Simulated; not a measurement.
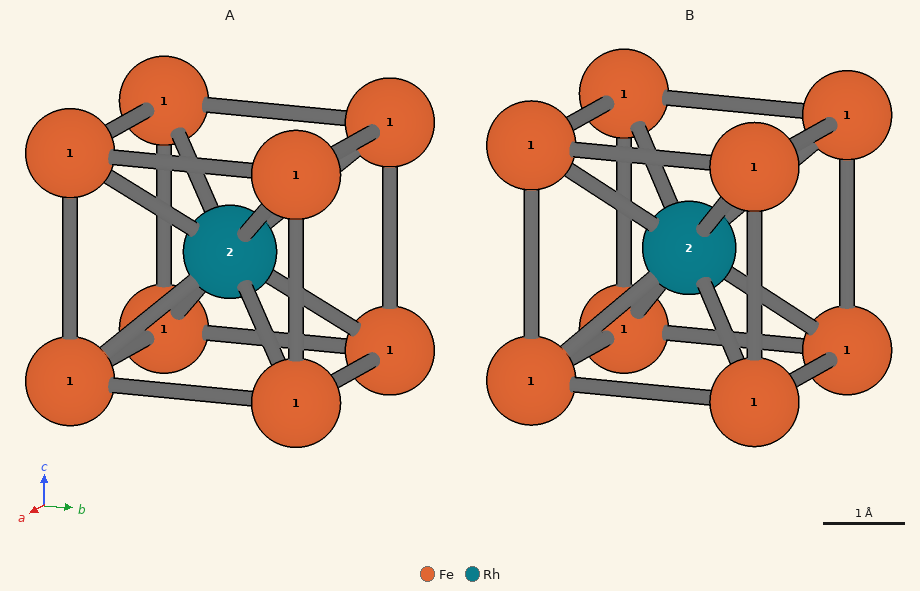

Two geometries of solid FeRh (set up in Pm-3m): one is the relaxed structure, the other was perturbed away from it. A ball-and-stick model of the cell of the calculation, seen slightly off an axis.

These are results of an electronic-structure code, DFT PBE, scalar-relativistic, plane waves, PAW, not measurements. (plane-wave cutoff 420 eV; k-point mesh 14 × 14 × 14; occupations gaussian; smearing width 0.1 eV; collinear spin)

Q: Which one is perturbed?

A: Structure A is the perturbed one. Uniaxial strain along c, −3.0 %, is applied. The a and b axes and the atoms are relaxed. It costs 5.2 meV per atom. Pressure: 0.0 GPa before, 1.4 GPa after. The principal stresses (compression positive) are 4.1 GPa along c and none across it. The absolute magnetisation per cell goes from 4.36 to 4.34 μB (net moment 4.24 and 4.23 μB). The drawn cell changes as follows: a = b 3.008 → 3.045 Å (+1.2 %), c 3.008 → 2.918 Å (−3.0 %); the volume changes by −0.7 %. No atom moves by more than 0.005 Å relative to the cell. Some distances before and after: Fe–Fe 3.008 → 2.918 to 3.045 Å, Rh–Rh 3.008 → 2.918 to 3.045 Å, Fe–Rh 2.605 → 2.601 Å. The space group (tolerance 0.01 Å) goes from Pm-3m (No. 221) to P4/mmm (No. 123).

Wall times with 2 atoms in the input, where recorded: PBE single point, 15 s; PBE cell relaxation, 2 min. They ran on one thread (processor not recorded). The times give a sense of scale, and aren't a controlled comparison. The program was a development build.
